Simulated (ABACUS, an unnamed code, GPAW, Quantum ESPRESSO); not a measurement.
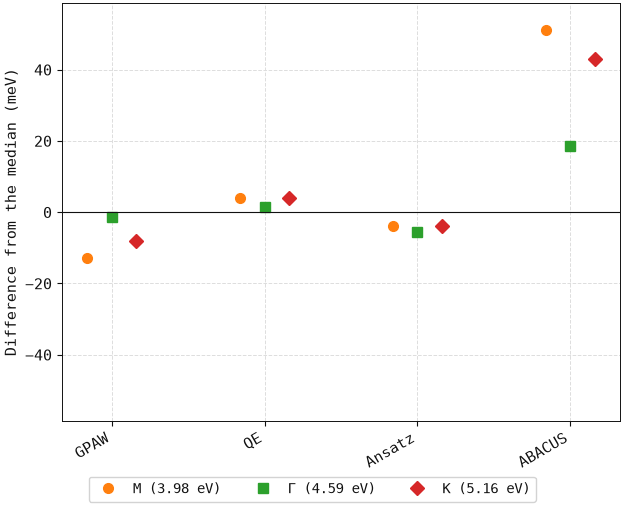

Lowest conduction level at each named k point, counted from the valence-band top at Γ, for C, space group P1, 12 atoms in the cell, atoms moved at random, drawn with an rms of 0.05 Å; a = 2.52 Å, b = 2.52 Å, c = 12.36 Å, α = 90.00°, β = 90.00°, γ = 120.00°. Four programs ran PBE (no spin polarisation, no spin-orbit coupling) on the same cell and 12×12×3 k mesh. The plot shows each result less the median of the plane-wave runs, which the legend gives. In reduced coordinates of the cell that was run, M is (0.5, 0, 0) and K is (0.333, 0.333, 0). The cell is at 4 GPa in the unnamed code. The smallest gap over all k points computed is less than these values: 3.88 eV in the unnamed code, from the valence top at Γ to the conduction bottom at (0.417, −0.417, 0) in reduced coordinates.

> What spread should one expect between these programs?

The plane-wave programs (unnamed code, ABACUS, GPAW and Quantum ESPRESSO) agree within 65 meV at these points.

```csv
program,kind,valence electrons,M (eV),Γ (eV),K (eV)
GPAW,plane waves,48,3.963,4.585,5.152
Quantum ESPRESSO,plane waves,48,3.980,4.588,5.164
unnamed code,plane waves,48,3.972,4.581,5.156
ABACUS,plane waves,48,4.027,4.605,5.203
```

Settings. GPAW PAW data sets (gpaw-data 1.2.1), 800 eV cutoff, Fermi-Dirac smearing of 0.05 eV (GPAW 26.7.0). SSSP 1.3 efficiency PBE, 748 eV cutoff, Fermi-Dirac smearing of 0.05 eV (Quantum ESPRESSO 7.5). Unnamed-code PAW, 420 eV cutoff, Fermi-Dirac smearing of 0.05 eV (unnamed code). PseudoDojo NC SR 0.4.1 PBE standard, 1116 eV cutoff, Fermi-Dirac smearing of 0.05 eV (ABACUS 3.10.1).

LDA, GGA and most meta-GGA functionals understate gaps. This is a hexagonal form of diamond, not graphite.

Wall time with 12 atoms in the input: PBE single point in the unnamed code, 13 s on 4 threads. Time covers all that its run computed. The hosts were shared, so times are rough. The unnamed code was a development build.
